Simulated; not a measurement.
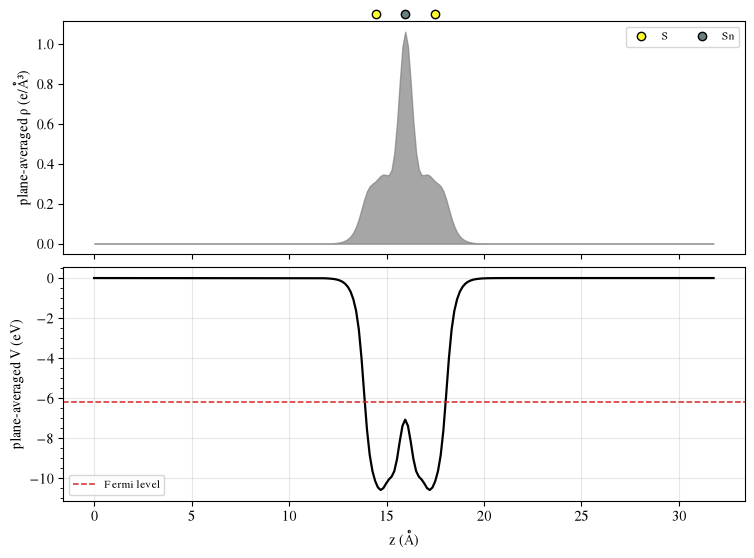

The picture shows: SnS$_{2}$ (slab). Plane average of the electrostatic potential energy of an electron and of the valence charge density (pseudo) across the slab. Circles mark the heights of the atoms.

Not relaxed (largest force 0.8 eV/Å).

Theory: DFT PBE+D3(BJ), scalar-relativistic, plane waves, PAW.

The density is the valence pseudo-density of a PAW calculation; it isn't the true density close to the nuclei.

> How far above the Fermi level of the calculation is the vacuum level?

6.2 eV. The slab has a gap, so where the Fermi level lies in it, or at its edge, is a convention, and this isn't a work function in the metallic sense.

> What are the slab's thickness and the vacuum gap?

The outermost nuclei are 3.0 Å apart, in 3 atomic planes; the rest of the cell's height, 28.9 Å, is vacuum.

The PBE+D3(BJ) single point behind this (3 atoms in its input) took 7 s of wall time on one thread of Intel Xeon Platinum 8488C (Sapphire Rapids), with a peak memory of 0.64 GiB. The host was shared, so the time is rough. The program was a development build.
